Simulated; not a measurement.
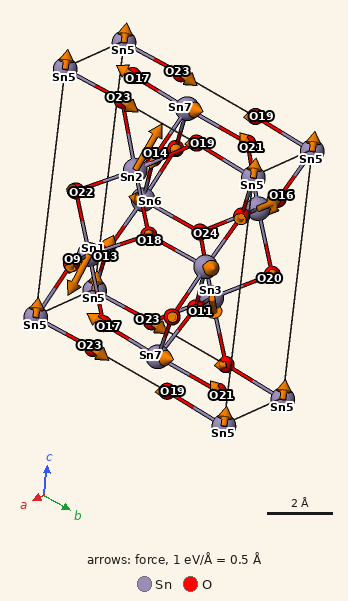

Starting geometry of a crystal of SnO$_{2}$ (set up in P1) with the computed forces as orange arrows. The picture is a ball-and-stick view of the cell of the calculation, seen slightly off an axis.

The calculation used DFT PBE, scalar-relativistic, plane waves, PAW. Settings: plane-wave cutoff 420 eV; k-point mesh 3 × 3 × 3; occupations gaussian; smearing width 0.02 eV; no spin polarisation; atoms relaxed in a fixed cell; force threshold 0.03 eV/Å; at most 25 steps.

**What follows when this structure is relaxed?**

It isn't relaxed: the largest force vector, on a Sn atom, is 3.37 eV/Å. The atoms end up moving mostly along the starting forces (cosine between the two patterns 0.86). The atom that moves furthest is a Sn atom (0.10 Å roughly along −c). By element the largest moves are Sn 0.10 Å, O 0.09 Å. The lattice vectors keep their values. Near-neighbour distances that change, for instance: O–Sn 2.208 → 2.089 Å, O–Sn 2.186 → 2.090 Å, O–Sn 2.000 → 2.093 Å, O–Sn 2.154 → 2.093 Å. Among the angles between lasting bonds that change: O–Sn–O 97.5° → 90.0°, O–Sn–O 172.8° → 179.9°, O–Sn–O 174.4° → 180.0°. The space group (tolerance 0.01 Å) goes from P1 (No. 1) to P4_2/mnm (No. 136). The energy falls by 0.984 eV per cell of the calculation in 2 accepted moves (3 points after the start). Largest force component: 3.3 eV/Å at the start, 0.011 eV/Å at the end. 1 step only repeated the SCF at the same geometry. Cost: 37 s on 8 threads of Arm Neoverse V2, with other jobs on the host, peak memory 1.8 GiB.
